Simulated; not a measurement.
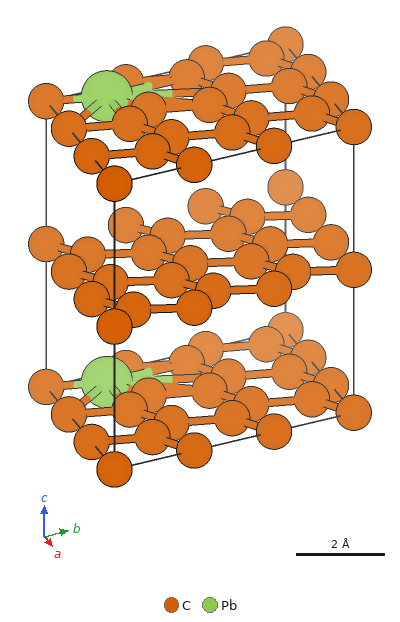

*The input geometry (ball-and-stick view of the cell of the calculation, seen slightly off an axis).*

# Field-gradient calculation, with input and output: PbC$_{35}$ (charge −2) (part 1 of 2)

System: PbC$_{35}$ (defect cell, 36 atoms in the cell, total charge −2).
Method: DFT, PBE, plane waves, PAW, no spin polarisation.

The structure derives from an entry of the Crystallography Open Database. Some settings of this run were made unusual or wrong on purpose.

**The input**
```yaml
crystal:
  lattice:
    - [7.41, 0.0, 0.0]
    - [-3.705, 6.4172482419, 0.0]
    - [0.0, 0.0, 6.79]
  atoms:
    - { symbol: C, position: [0.0, 0.0, 0.0] }
    - { symbol: C, position: [0.0, 0.3333333333, 0.0] }
    - { symbol: C, position: [0.0, 0.6666666667, 0.0] }
    - { symbol: C, position: [0.3333333333, 0.0, 0.0] }
    - { symbol: C, position: [0.3333333333, 0.3333333333, 0.0] }
    - { symbol: C, position: [0.3333333333, 0.6666666667, 0.0] }
    - { symbol: C, position: [0.6666666667, 0.0, 0.0] }
    - { symbol: C, position: [0.6666666667, 0.3333333333, 0.0] }
    - { symbol: C, position: [0.6666666667, 0.6666666667, 0.0] }
    - { symbol: C, position: [0.0, 0.0, 0.5] }
    - { symbol: C, position: [0.0, 0.3333333333, 0.5] }
    - { symbol: C, position: [0.0, 0.6666666667, 0.5] }
    - { symbol: C, position: [0.3333333333, 0.0, 0.5] }
    - { symbol: C, position: [0.3333333333, 0.3333333333, 0.5] }
    - { symbol: C, position: [0.3333333333, 0.6666666667, 0.5] }
    - { symbol: C, position: [0.6666666667, 0.0, 0.5] }
    - { symbol: C, position: [0.6666666667, 0.3333333333, 0.5] }
    - { symbol: C, position: [0.6666666667, 0.6666666667, 0.5] }
    - { symbol: Pb, position: [0.1111111111, 0.2222222222, 0.005] }
    - { symbol: C, position: [0.1111111111, 0.5555555556, 0.005] }
    - { symbol: C, position: [0.1111111111, 0.8888888889, 0.005] }
    - { symbol: C, position: [0.4444444444, 0.2222222222, 0.005] }
    - { symbol: C, position: [0.4444444444, 0.5555555556, 0.005] }
    - { symbol: C, position: [0.4444444444, 0.8888888889, 0.005] }
    - { symbol: C, position: [0.7777777778, 0.2222222222, 0.005] }
    - { symbol: C, position: [0.7777777778, 0.5555555556, 0.005] }
    - { symbol: C, position: [0.7777777778, 0.8888888889, 0.005] }
    - { symbol: C, position: [0.2222222222, 0.1111111111, 0.505] }
    - { symbol: C, position: [0.2222222222, 0.4444444444, 0.505] }
    - { symbol: C, position: [0.2222222222, 0.7777777778, 0.505] }
    - { symbol: C, position: [0.5555555556, 0.1111111111, 0.505] }
    - { symbol: C, position: [0.5555555556, 0.4444444444, 0.505] }
    - { symbol: C, position: [0.5555555556, 0.7777777778, 0.505] }
    - { symbol: C, position: [0.8888888889, 0.1111111111, 0.505] }
    - { symbol: C, position: [0.8888888889, 0.4444444444, 0.505] }
    - { symbol: C, position: [0.8888888889, 0.7777777778, 0.505] }
total_charge: -2
kpoints:
  mp_grid: { grid: [1, 1, 1] }
scf:
  occupations: { method: fermi_dirac, width: 0.01 }
  max_iter: 100
hamiltonian:
  xc: pbe
  pseudopotentials: { kind: paw }
output:
  forces: true
  stress: true
  populations: true
  efg: { contact_densities: true }
```

Run as:
```bash
dft run input.yaml --threads 1 --pin off --max-ram 2560MiB --backend cpu --events-out ev --progress --plain --runs-dir out
```

**Log**
```
Pb: output.efg is read without spin–orbit coupling, which moves field gradients at and beside such atoms by some per cent and up to a factor of two; PAW files take it under magnetization.noncollinear and magnetization.spin_orbit
Engine: dft, aarch64-unknown-linux-gnu
Pseudopotentials: kind: paw
Pseudopotential: C, paw, valence charge 4, recommended cutoff 420 eV (normal), C.paw
Pseudopotential: Pb, paw, valence charge 14, recommended cutoff 420 eV (normal), Pb.paw
Functional definition: PBE
  parameter kappa = 0.804
  parameter beta = 0.06672455060314922
  exchange = pbe_x(kappa = kappa, mu = beta*pi^2/3)
  correlation = pbe_c(beta = beta)
Crystal: 36 atoms, lattice volume = 322.877 Å³
Basis set: ecut = 420 eV, 6299 PW (Γ), exchange–correlation on 100×100×96 points (8 copies of the dense FFT grid, shifted against one another)
Bands: 114, of which v1, the nominal top of the filled ones, is band 78 counted from 1 (77 counted from 0)
Symmetry: 6 space group operations
Space group: P3m1 (ITA 156), of the structure as read, at distance tolerance 6.9e-5 Å
k-points: 1
Non-local potential: C, projectors of the file, l = 0: 2, l = 1: 2, l = 2: 1
Non-local potential: Pb, projectors of the file, l = 0: 2, l = 1: 2, l = 2: 2, l = 3: 2
PAW form: soft (Blöchl's): semilocal exchange-correlation on the pseudo side does not see the compensation charge
PAW one-centre angular grid: C, 110 points (default); XC on 64 Gauss nodes
PAW one-centre angular grid: Pb, 590 points (default); XC on 64 Gauss nodes
Initial density: superposition of atomic densities (neutral atoms scaled as one to the charged cell's electrons: chi_scale 0, normalization atom), corrected by the library's trained network
Initial wavefunctions: pseudopotential atomic-orbital guess
Functional: x = pbe(κ = 0.804, μ = 0.2195149727645171), c = pbe(β = 0.06672455060314922)
SCF iter   1: F=—  HF=-20619.475037 eV  |F-HF|=—  |Δ(HF+E_count)|=         —  Δρ=2.80e-2  dr2=2.73e0  ethr=1.77e-3  ⟨swp⟩=15.0  Hψ=1076  notcnv=0  defer=10
preconditioner: auto → Resta (q_TF=auto, 2.417 Å⁻¹)  ε∞=3.7  [insulator: Δε(μ)=0.626 eV  Ē_g=15.587 eV  σ=0.010 eV  W_gap=1.00  n_scr=70 (ndim 8)  ℏωp=25.8 eV  f_vac=0.008  D(μ)=0.00/eV (n_scr^D=0)  ε∞_Penn≈3.7]
SCF iter   2: F=—  HF=-20618.857522 eV  |F-HF|=—  |Δ(HF+E_count)|=   6.18e-1  Δρ=1.27e-2  dr2=5.71e-1  ethr=1.75e-3  ⟨swp⟩=4.0  Hψ=217  notcnv=0  defer=28
SCF iter   3: F=—  HF=-20618.861803 eV  |F-HF|=—  |Δ(HF+E_count)|=   4.28e-3  Δρ=2.97e-2  dr2=7.82e0  ethr=3.66e-4  ⟨swp⟩=3.0  Hψ=215  notcnv=0  defer=32  recentre
SCF iter   4: F=—  HF=-20618.720173 eV  |F-HF|=—  |Δ(HF+E_count)|=   1.42e-1  Δρ=9.59e-3  dr2=8.27e-1  ethr=3.66e-4  ⟨swp⟩=5.0  Hψ=203  notcnv=0  defer=26
SCF iter   5: F=—  HF=-20618.710678 eV  |F-HF|=—  |Δ(HF+E_count)|=   9.49e-3  Δρ=1.28e-3  dr2=9.73e-3  ethr=3.66e-4  ⟨swp⟩=1.0  Hψ=88  notcnv=0  defer=26
SCF iter   6: F=—  HF=-20618.711489 eV  |F-HF|=—  |Δ(HF+E_count)|=   8.11e-4  Δρ=7.48e-4  dr2=2.29e-3  ethr=6.24e-6  ⟨swp⟩=3.0  Hψ=242  notcnv=0  defer=26
SCF iter   7: F=—  HF=-20618.711363 eV  |F-HF|=—  |Δ(HF+E_count)|=   1.26e-4  Δρ=4.44e-4  dr2=1.45e-3  ethr=1.47e-6  ⟨swp⟩=3.0  Hψ=197  notcnv=0  defer=26
SCF iter   8: F=—  HF=-20618.711326 eV  |F-HF|=—  |Δ(HF+E_count)|=   3.67e-5  Δρ=2.16e-4  dr2=3.83e-4  ethr=9.32e-7  ⟨swp⟩=2.0  Hψ=126  notcnv=0  defer=26
SCF iter   9: F=—  HF=-20618.711307 eV  |F-HF|=—  |Δ(HF+E_count)|=   1.97e-5  Δρ=2.71e-5  dr2=3.54e-6  ethr=2.46e-7  ⟨swp⟩=2.0  Hψ=157  notcnv=0  defer=26
SCF iter  10: F=—  HF=-20618.711452 eV  |F-HF|=—  |Δ(HF+E_count)|=   1.46e-4  Δρ=4.90e-5  dr2=1.77e-5  ethr=2.27e-9  ⟨swp⟩=3.0  Hψ=272  notcnv=0  defer=26
SCF iter  11: F=-20618.711451 eV  HF=-20618.711451 eV  |F-HF|=2.02e-8  |Δ(HF+E_count)|=   9.98e-7  Δρ=4.27e-6  dr2=5.35e-8  ethr=6.41e-11  ⟨swp⟩=22.0  Hψ=1175  notcnv=0
SCF 1 converged in 11 iterations: F = -20618.711451 eV  dr2 = 5.35e-8
  greatest PAW one-centre occupation: 0.999 electrons in one spin orbital (limit 2), on the Pb atom at site 18 (counted from 0), in its partial waves of l = 2
```

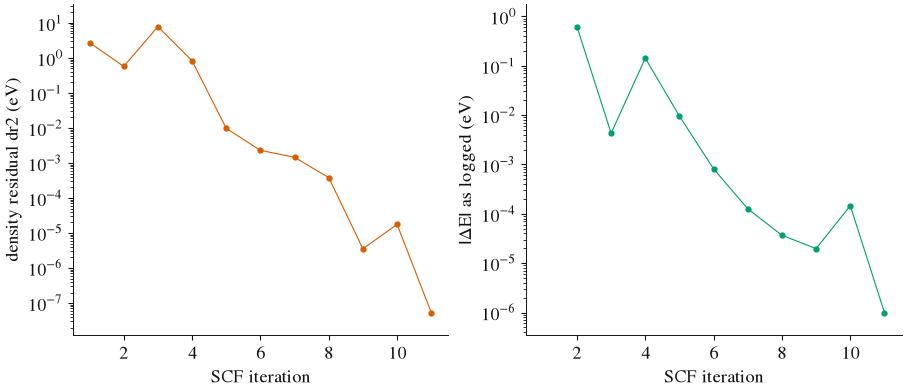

*Convergence of the self-consistent field: density residual dr2 and size of the energy change against the SCF iteration.*

The residual falls unevenly and jumps up by a factor of two or more 2 times on the way down.

```
SCF converged after 11 iterations
Free energy (F): -20618.711451 eV
Harris-Foulkes:  -20618.711451 eV  (|F-HF|=2.02e-8)
Internal energy: -20618.698084 eV  (E = F + TS)
E sigma→0 (E₀):  -20618.704768 eV
Entropy (-TS):   -0.013367 eV (-0.371 meV/atom)
Fermi energy:    8.156342 eV
--- Per-component energies (eV) ---
  E_band       = -267.898261
  E_kinetic    = 3631.601946
  E_local      = -7204.132251  (includes V_loc(G=0)·N_el)
  E_nonlocal   = 1332.549232
  E_hartree    = 2419.063698
  E_xc         = -1944.350071
  E_vxc        = -2269.047342  (∫ρ·V_xc dr)
  E_paw        = -13900.985864  (= ΣΔE_a)
  E_vpaw       = -596.993899  (= ΣTr[D̂ρ^β])
  E_aug_tail   = 0.000328  (compensation charges beyond the density's cutoff)
  E_ewald      = -4952.445102
  E_smearing   = -0.013367  (= −TS)
  E_closure    = -0.000000  (closes the sum)
  E_deformation_potential = -29.538269  (in the stress; not in F)
  Σ components = -20618.711451   (vs F -20618.711451, Δ=0.00e0)
--- Forces (eV/Å), atoms counted from 1 ---
  atom   1  C      0.00000000   -60.41767534    -0.76861025
  atom   2  C    -52.32324169    30.20883767    -0.76861025
  atom   3  C      0.75167905     0.43398210     0.59851687
  atom   4  C     -0.28272004     0.16322849     0.54343249
  atom   5  C     52.32324169    30.20883767    -0.76861025
  atom   6  C      0.00000000    -0.32645698     0.54343249
  atom   7  C      0.28272004     0.16322849     0.54343249
  atom   8  C     -0.00000000    -0.86796420     0.59851687
  atom   9  C     -0.75167905     0.43398210     0.59851687
  atom  10  C      0.00000000     0.31837943     0.53213681
  atom  11  C      0.27572467    -0.15918971     0.53213681
  atom  12  C     -0.43229503    -0.24958565     0.54656500
  atom  13  C      0.54253703    -0.31323390     0.54519018
  atom  14  C     -0.27572467    -0.15918971     0.53213681
  atom  15  C      0.00000000     0.62646780     0.54519018
  atom  16  C     -0.54253703    -0.31323390     0.54519018
  atom  17  C     -0.00000000     0.49917130     0.54656500
  atom  18  C      0.43229503    -0.24958565     0.54656500
  atom  19  Pb     0.00000000     0.00000000     3.39362447
  atom  20  C     -2.31038300     0.55854078    -0.54142794
  atom  21  C     -0.67148100    -2.28012076    -0.54142794
  atom  22  C      1.63890200     1.72157998    -0.54142794
  atom  23  C      2.31038300     0.55854078    -0.54142794
  atom  24  C      0.00000000     0.00000000    -0.62350253
  atom  25  C     -1.63890200     1.72157998    -0.54142794
  atom  26  C      0.00000000    -0.00000000    -0.64116068
  atom  27  C      0.67148100    -2.28012076    -0.54142794
  atom  28  C     -0.40671794     0.23481871    -0.53115341
  atom  29  C      0.00000000    -0.46963743    -0.53115341
  atom  30  C      0.44088054     0.25454250    -0.54592833
  atom  31  C      0.00000000    -0.50908500    -0.54592833
  atom  32  C      0.37263033     0.21513822    -0.54697134
  atom  33  C     -0.44088054     0.25454250    -0.54592833
  atom  34  C      0.40671794     0.23481871    -0.53115341
  atom  35  C     -0.37263033     0.21513822    -0.54697134
  atom  36  C      0.00000000    -0.43027645    -0.54697134
  max |Σ_I F_I| component: 7.23e-5 eV/Å
--- Stress (GPa, compression-positive) ---
       71.685556       0.000000       0.000000
        0.000000      71.685556      -0.000000
       -0.000000      -0.000000      -2.142853
  P = ⅓ Tr σ = 47.0761 GPa (470.761 kbar)
```

Cost: the run behind this (36 atoms in its input) needed 13 s on one thread of Arm Neoverse V1. The host was shared with other jobs. The program was a development build.
